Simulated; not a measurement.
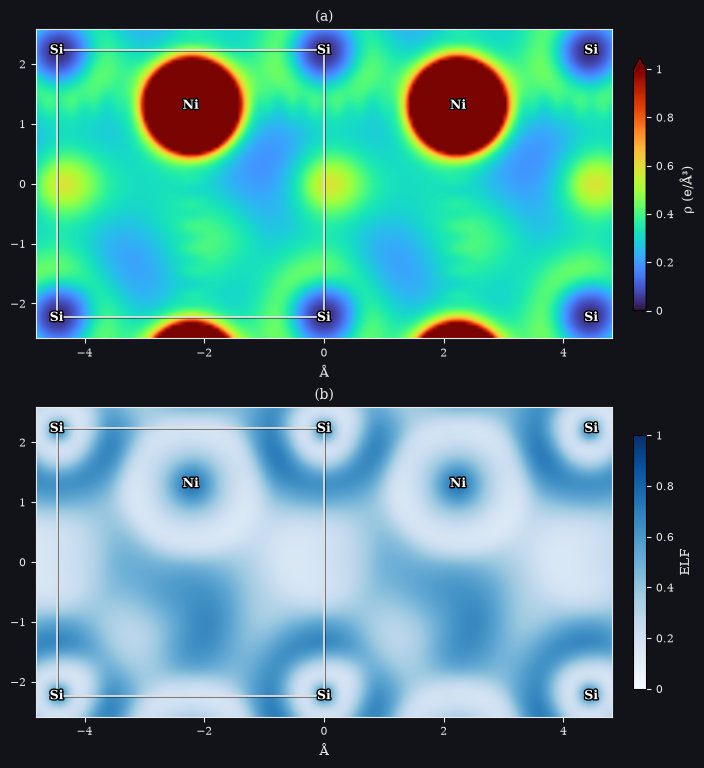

Figure 1: SiNi. (a) valence electron density; (b) electron localisation function on the (010) plane of the conventional cell.

Space group P2₁3; not relaxed (largest force 0.7 eV/Å); computed without spin polarisation.

Level of theory: DFT r2SCAN, scalar-relativistic, plane waves, PAW.

In a PAW calculation such maps are meaningful between the atoms, not at the nuclei.

### Describe what can be read from this map.

- Atoms in the plane: Si and Ni.
- Atoms just off the plane (Si, 0.9 Å away and Ni, 0.9 Å away) can leave unmarked features too.
- Si–Ni (2.43 Å): ρ is about 0.39 e/Å³ halfway; the ELF peaks at about 0.65 in the valence shell of Si, 0.9 Å from its nucleus, and is about 0.45 at the midpoint.
- Between the atoms the lowest density in this plane is 0.19 e/Å³.
- The features right at Ni lie inside the PAW spheres, where the map follows smoothed inner orbitals and isn't to be read closely.

### Does the calculation make it a metal, or give it a gap?

It has no gap at the Fermi level in this calculation.

Timing: the r2SCAN single point behind this (8 atoms in its input) took 22 s on 2 threads of AMD EPYC 9R45 (Zen 5), with a peak memory of 0.75 GiB. Command: `dft run input.yaml --threads 2 --pin off --max-ram 5120MiB --backend cpu --events-out ev --progress --plain --runs-dir out`. The host was shared, so the time is rough. The program was a development build.
